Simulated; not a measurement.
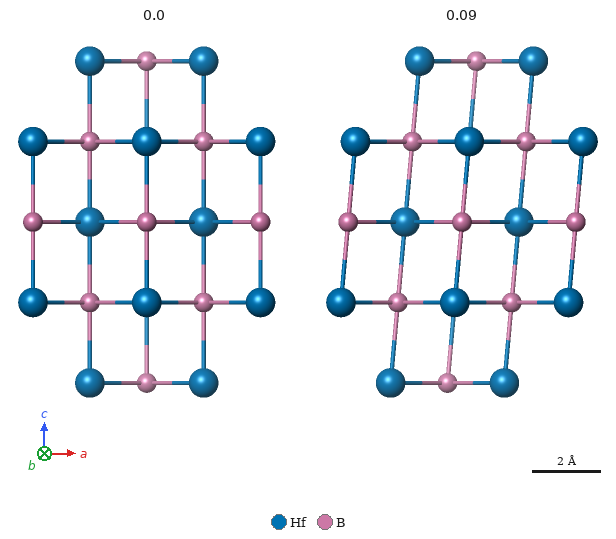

Solid HfB (set up in Fm-3m), under shear of c along a (cell held, atoms fixed by symmetry), with energies (extrapolated to zero smearing) counted from the relaxed crystal, which is the row at zero; the cubic crystal is set up in a tetragonal cell with a = a(cubic)/√2 and c = a(cubic). The picture shows the first and the last member. The picture is a ball-and-stick view of the cell of the calculation, seen along the b axis.

Computed with an electronic-structure code: DFT PBEsol, scalar-relativistic, plane waves, PAW. Set-up: plane-wave cutoff 420 eV; k-point mesh 16 × 16 × 12; occupations gaussian; smearing width 0.1 eV; no spin polarisation.

```tsv
strain	energy (meV/atom)	a (Å)	c (Å)
0.0	0.00	3.386	4.788
0.015	?	?	?
0.03	2.41	3.386	4.790
0.045	5.39	3.386	4.793
0.06	9.50	3.386	4.797
0.09	20.77	3.386	4.807
```

Fill in the missing row.

Answer. A parabola through three neighbouring rows (0.0, 0.03, 0.045) gives, with Lagrange weights, (0.3333)(0.00) + (1.0000)(2.41) + (−0.3333)(5.39) = 0.61 meV/atom. The calculation gives 0.59 meV/atom (a = 3.386 Å, c = 4.788 Å). The estimate is 0.02 meV/atom too high. From the first member to the last: Hf–Hf 3.386 → 3.498 Å, Hf–Hf 3.386 → 3.283 Å, B–Hf 2.394 → 2.404 Å.

The whole series:

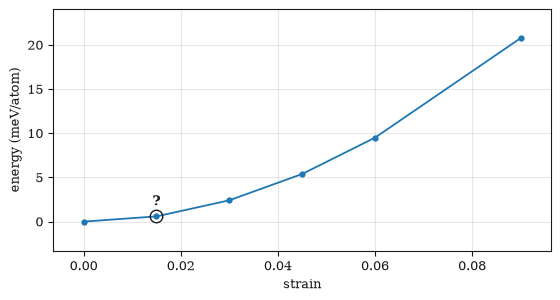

Whether another phase lies lower wasn't checked.

Run times: 6 of the runs behind this (PBEsol single point; inputs of 4 atoms) needed 47 s to 3 min of wall time each (median 2.2 min), on one thread of Arm Neoverse N1. Launch command: `dft run input.yaml --threads 1 --pin off --max-ram 2560MiB --backend cpu --events-out ev --progress --plain --runs-dir out`. The hosts were shared, so the times are rough. The program was a development build.
